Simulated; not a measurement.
## Two runs on ZnO

System: ZnO (P6₃mc, 4 atoms in the cell).
Method of the first run: DFT, PBEsol, PAW with the program's default frozen-core files, scalar-relativistic; relaxation of cell and atoms, no spin polarisation.

The structure derives from an entry of the Crystallography Open Database. Text and figures count atoms from 1; the logs count them from 0 in places.

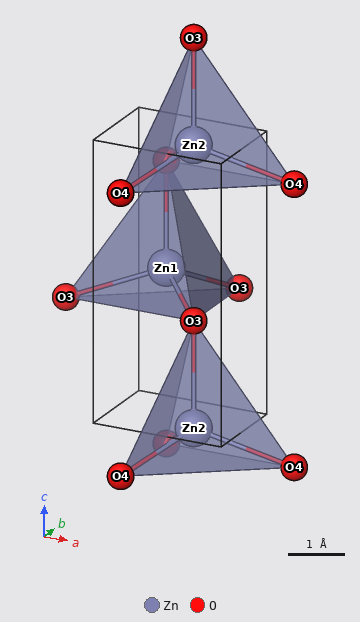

The starting structure (polyhedral view of the cell of the calculation, seen slightly off an axis; polyhedra are completed across the faces of the cell; atoms are numbered from 1 in the order of the input).

Input, the first run:
```yaml
crystal:
  lattice:
    - [3.24930799999, 0.0, 0.0]
    - [-1.624654, 2.81398327271, 0.0]
    - [0.0, 0.0, 5.205709]
  atoms:
    - { symbol: Zn, position: [0.333333333333, 0.666666666667, 0.5] }
    - { symbol: Zn, position: [0.666666666667, 0.333333333333, 0.0] }
    - { symbol: O, position: [0.666666666667, 0.333333333333, 0.37901] }
    - { symbol: O, position: [0.333333333333, 0.666666666667, 0.87901] }
kpoints:
  mp_grid: { grid: [12, 12, 6] }
scf:
  occupations: { method: fermi_dirac, width: 0.05 }
hamiltonian:
  xc: pbesol
  pseudopotentials: { kind: paw }
relax:
  f_tol: 0.002
  max_steps: 80
  cell: {}
output:
  forces: true
  stress: true
```

Launched with:
```bash
dft run input.yaml --threads 1 --pin off --max-ram 3072MiB --backend cpu --events-out ev --progress --plain --runs-dir out
```

Hardware: 1 thread of Arm Neoverse V1, 24 GiB of memory available, shared host.

Output, shortened to warnings, some set-up lines, iterations and results (the first run):
```
Basis set: ecut = 420 eV, 941 PW (Γ), exchange–correlation on 48×48×72 points (8 copies of the dense FFT grid, shifted against one another)
Symmetry: 12 space group operations
k-points: 76 of 864 (time reversal used)
Initial density: superposition of atomic densities (neutral atoms: chi_scale 0, normalization atom), corrected by the library's trained network
[...]
SCF iter   1: F=—  HF=-7684.279518 eV  |F-HF|=—  |Δ(HF+E_count)|=         —  Δρ=1.58e-2  dr2=9.58e-2  ethr=1.77e-3  ⟨swp⟩=6.1  Hψ=7346  notcnv=0
SCF iter   2: F=—  HF=-7684.254639 eV  |F-HF|=—  |Δ(HF+E_count)|=   2.49e-2  Δρ=2.10e-3  dr2=1.02e-3  ethr=2.66e-4  ⟨swp⟩=3.0  Hψ=3907  notcnv=0
SCF iter   3: F=—  HF=-7684.254641 eV  |F-HF|=—  |Δ(HF+E_count)|=   2.58e-6  Δρ=1.16e-3  dr2=4.86e-4  ethr=2.84e-6  ⟨swp⟩=1.1  Hψ=1716  notcnv=0
SCF iter   4: F=—  HF=-7684.254645 eV  |F-HF|=—  |Δ(HF+E_count)|=   3.72e-6  Δρ=2.30e-4  dr2=2.41e-5  ethr=1.35e-6  ⟨swp⟩=2.0  Hψ=2853  notcnv=0
SCF iter   5: F=—  HF=-7684.254662 eV  |F-HF|=—  |Δ(HF+E_count)|=   1.69e-5  Δρ=1.91e-4  dr2=1.08e-5  ethr=6.69e-8  ⟨swp⟩=2.0  Hψ=2888  notcnv=0
[... 41 lines ...]
SCF iter   3: F=—  HF=-7684.258110 eV  |F-HF|=—  |Δ(HF+E_count)|=   1.39e-9  Δρ=2.04e-6  dr2=1.65e-9  ethr=1.40e-11  ⟨swp⟩=2.1  Hψ=2938  notcnv=0
SCF iter   4: F=—  HF=-7684.258110 eV  |F-HF|=—  |Δ(HF+E_count)|=  3.55e-10  Δρ=7.35e-7  dr2=1.69e-10  ethr=4.58e-12  ⟨swp⟩=2.0  Hψ=2878  notcnv=0
SCF iter   5: F=-7684.258110 eV  HF=-7684.258110 eV  |F-HF|=2.27e-11  |Δ(HF+E_count)|=  2.00e-11  Δρ=3.51e-7  dr2=2.15e-11  ethr=1.00e-12  ⟨swp⟩=4.6  Hψ=6371  notcnv=0
SCF 7 converged in 5 iterations: F = -7684.258110 eV  dr2 = 2.15e-11
relax step   7: F+E_penalty+E_count = -7684.25810964 eV  Δ(F+E_penalty+E_count) = +2.245e-5 eV  max|allowed force component| = 5.487e-5 eV/Å  Δτ_max = 0.0000 Å  P = -0.002 …
basis re-selected at this cell: Δ(F+E_penalty+E_count) = +2.245e-5 eV, ΔP = -0.001 GPa vs the last step (what re-selecting the basis moved, of the pressure what is left beyond the Pulay correction that the steps carried, after the strain that the cell walked since its last selection, with what the …
SCF converged after 5 iterations
Free energy (F): -7684.258110 eV
Harris-Foulkes:  -7684.258110 eV  (|F-HF|=2.27e-11)
Internal energy: -7684.258104 eV  (E = F + TS)
E sigma→0 (E₀):  -7684.258107 eV
Entropy (-TS):   -0.000005 eV (-0.001 meV/atom)
Fermi energy:    7.630029 eV
--- Per-component energies (eV) ---
  E_band       = 63.830346
  E_kinetic    = 610.789543
  E_local      = -3986.062904  (includes V_loc(G=0)·N_el)
  E_nonlocal   = 1338.099275
  E_hartree    = 1633.820219
  E_xc         = -415.068971
  E_vxc        = -289.605772  (∫ρ·V_xc dr)
  E_paw        = -3894.551009  (= ΣΔE_a)
  E_vpaw       = -877.034451  (= ΣTr[D̂ρ^β])
  E_aug_tail   = 0.004185  (compensation charges beyond the density's cutoff)
  E_ewald      = -2972.953729
  E_core_change = 1.665286  (= ΣΔE_core)
  E_smearing   = -0.000005  (= −TS)
  E_closure    = 0.000000  (closes the sum)
  Σ components = -7684.258110   (vs F -7684.258110, Δ=0.00e0)
--- Forces (eV/Å), atoms counted from 1 ---
  atom   1  Zn    -0.00000000     0.00000000     0.00005497
  atom   2  Zn     0.00000000    -0.00000000     0.00005497
  atom   3  O     -0.00000000     0.00000000    -0.00005477
  atom   4  O      0.00000000    -0.00000000    -0.00005477
  max |Σ_I F_I| component: 4.07e-7 eV/Å
--- Stress (GPa, compression-positive) ---
       -0.005735      -0.000000       0.000000
       -0.000000      -0.005735       0.000000
        0.000000       0.000000       0.004953
  P = ⅓ Tr σ = -0.0022 GPa (-0.022 kbar)
--- Relaxed structure (5 steps of the walk, 5 accepted, 2 SCFs on fresh bases) ---
  F+E_penalty+E_count = -7684.25810964 eV   max|allowed force component| = 5.487e-5 eV/Å   (the final SCF, on the basis selected at the relaxed cell)
  cell:  # Å, volume = 47.1122 Å³
    - [3.2300300680363025, 2.8696275376339656e-12, -3.165740949941941e-34]
    - [-1.6150150340206364, 2.797288093905582, -4.110292228074159e-35]
    - [-5.071826418063577e-34, -3.6886010313189654e-34, 5.214227060507714]
  atoms:
[...]
```

For the second run the input was changed thus:
```diff
-  mp_grid: { grid: [12, 12, 6] }
+  mp_grid: { grid: [6, 6, 4] }
-  occupations: { method: fermi_dirac, width: 0.05 }
+  occupations: { method: tetrahedron_uncorrected }
+  n_extra_bands: 32
```

What does this change do to the results?

The free energy of the second run is 0.6 meV per atom higher, the joint effect of these numerical settings. The SCF takes 35 iterations over all geometry steps against 37. The irreducible k-points go from 76 to 21. On the same kind of shared host the second run took about 0.54 times as long.

Output, shortened to warnings, some set-up lines, iterations and results (the second run):
```
Warning: relax: with tetrahedron occupations the Hellmann–Feynman forces and the energy need not agree along the walk (scf.occupations.method in the input reference, under Limitations); prefer a smearing scheme for the relaxation and re-run the relaxed geometry with tetrahedron occupations for the final energies/DOS
Basis set: ecut = 420 eV, 941 PW (Γ), exchange–correlation on 48×48×72 points (8 copies of the dense FFT grid, shifted against one another)
Symmetry: 12 space group operations
k-points: 21 of 144 (time reversal used)
Initial density: superposition of atomic densities (neutral atoms: chi_scale 0, normalization atom), corrected by the library's trained network
[...]
SCF iter   1: F=—  HF=-7684.276661 eV  |F-HF|=—  |Δ(HF+E_count)|=         —  Δρ=1.57e-2  dr2=9.49e-2  ethr=1.77e-3  ⟨swp⟩=6.1  Hψ=5060  notcnv=0  defer=145
SCF iter   2: F=—  HF=-7684.253477 eV  |F-HF|=—  |Δ(HF+E_count)|=   2.32e-2  Δρ=4.35e-3  dr2=5.26e-3  ethr=2.64e-4  ⟨swp⟩=2.1  Hψ=1418  notcnv=0  defer=507
SCF iter   3: F=—  HF=-7684.252181 eV  |F-HF|=—  |Δ(HF+E_count)|=   1.30e-3  Δρ=8.44e-4  dr2=2.15e-4  ethr=1.46e-5  ⟨swp⟩=2.4  Hψ=977  notcnv=0  defer=508
SCF iter   4: F=—  HF=-7684.252218 eV  |F-HF|=—  |Δ(HF+E_count)|=   3.76e-5  Δρ=5.13e-4  dr2=7.86e-5  ethr=5.96e-7  ⟨swp⟩=2.0  Hψ=1039  notcnv=0  defer=508
SCF iter   5: F=—  HF=-7684.252185 eV  |F-HF|=—  |Δ(HF+E_count)|=   3.36e-5  Δρ=9.28e-5  dr2=2.59e-6  ethr=2.18e-7  ⟨swp⟩=2.0  Hψ=1040  notcnv=0  defer=508
[... 39 lines ...]
SCF iter   3: F=—  HF=-7684.255550 eV  |F-HF|=—  |Δ(HF+E_count)|=   3.91e-9  Δρ=2.63e-6  dr2=1.61e-9  ethr=1.77e-11  ⟨swp⟩=2.1  Hψ=1738  notcnv=0
SCF iter   4: F=—  HF=-7684.255550 eV  |F-HF|=—  |Δ(HF+E_count)|=  1.26e-10  Δρ=6.70e-7  dr2=1.13e-10  ethr=4.46e-12  ⟨swp⟩=3.0  Hψ=2092  notcnv=0
SCF iter   5: F=-7684.255550 eV  HF=-7684.255550 eV  |F-HF|=0.00e0  |Δ(HF+E_count)|=  2.36e-11  Δρ=2.32e-7  dr2=1.50e-11  ethr=1.00e-12  ⟨swp⟩=4.0  Hψ=2239  notcnv=0
SCF 7 converged in 5 iterations: F = -7684.255550 eV  dr2 = 1.50e-11
relax step   7: F+E_penalty+E_count = -7684.25554956 eV  Δ(F+E_penalty+E_count) = +1.917e-4 eV  max|allowed force component| = 1.550e-5 eV/Å  Δτ_max = 0.0000 Å  P = -0.004 …
basis re-selected at this cell: Δ(F+E_penalty+E_count) = +1.917e-4 eV, ΔP = -0.002 GPa vs the last step (what re-selecting the basis moved, of the pressure what is left beyond the Pulay correction that the steps carried, after the strain that the cell walked since its last selection, with what the …
SCF converged after 5 iterations
Free energy (F): -7684.255550 eV
Harris-Foulkes:  -7684.255550 eV  (|F-HF|=0.00e0)
Internal energy: -7684.255550 eV  (E = F + TS)
E sigma→0 (E₀):  -7684.255550 eV
Fermi energy:    7.227832 eV
--- Per-component energies (eV) ---
  E_band       = 63.932547
  E_kinetic    = 610.807208
  E_local      = -3986.053758  (includes V_loc(G=0)·N_el)
  E_nonlocal   = 1338.137358
  E_hartree    = 1633.865453
  E_xc         = -415.062779
  E_vxc        = -289.598173  (∫ρ·V_xc dr)
  E_paw        = -3894.589192  (= ΣΔE_a)
  E_vpaw       = -877.095017  (= ΣTr[D̂ρ^β])
  E_aug_tail   = 0.004186  (compensation charges beyond the density's cutoff)
  E_ewald      = -2973.029311
  E_core_change = 1.665286  (= ΣΔE_core)
  E_smearing   = -0.000000  (= −TS)
  E_closure    = 0.000000  (closes the sum)
  Σ components = -7684.255550   (vs F -7684.255550, Δ=0.00e0)
--- Forces (eV/Å), atoms counted from 1 ---
  atom   1  Zn    -0.00000000     0.00000000     0.00001500
  atom   2  Zn     0.00000000    -0.00000000     0.00001500
  atom   3  O     -0.00000000     0.00000000    -0.00001600
  atom   4  O      0.00000000    -0.00000000    -0.00001600
  max |Σ_I F_I| component: 2.00e-6 eV/Å
--- Stress (GPa, compression-positive) ---
       -0.007545      -0.000000       0.000000
       -0.000000      -0.007545       0.000000
        0.000000       0.000000       0.004201
  P = ⅓ Tr σ = -0.0036 GPa (-0.036 kbar)
--- Relaxed structure (5 steps of the walk, 5 accepted, 2 SCFs on fresh bases) ---
  F+E_penalty+E_count = -7684.25554956 eV   max|allowed force component| = 1.550e-5 eV/Å   (the final SCF, on the basis selected at the relaxed cell)
  cell:  # Å, volume = 47.1084 Å³
    - [3.230191797662497, 2.86977131890704e-12, 2.0865110806402863e-34]
    - [-1.6150958988337338, 2.797428155870411, -2.9125365069912692e-34]
    - [3.3427946846328123e-34, -3.4580634668615302e-34, 5.213276626472748]
  atoms:
    - { symbol: Zn, position: [0.33333333333333337, 0.6666666666666666, 0.5000068386529982] }
[...]
```

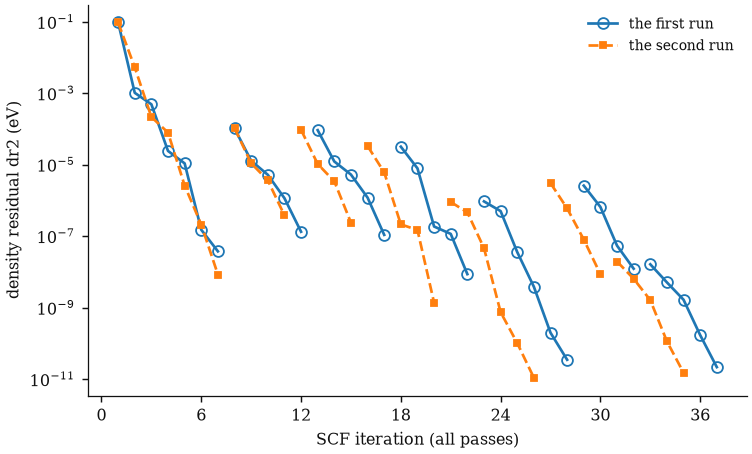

Convergence of the two runs: density residual dr2 against the SCF iteration. A break in a curve parts two SCF passes. The first run takes 37 iterations in all, and the second run takes 35.

The two runs side by side:

```tsv
quantity	the first run	the second run
outcome	converged	converged
free energy per atom (eV)	−1921.0645	−1921.0639
pressure (GPa)	0.00	0.00
largest force (eV/Å)	0.000	0.000
SCF iterations	37	35
irreducible k-points	76	21
gap on the mesh (eV)	–	0.70
wall time (shared host)	43 s	23 s
```
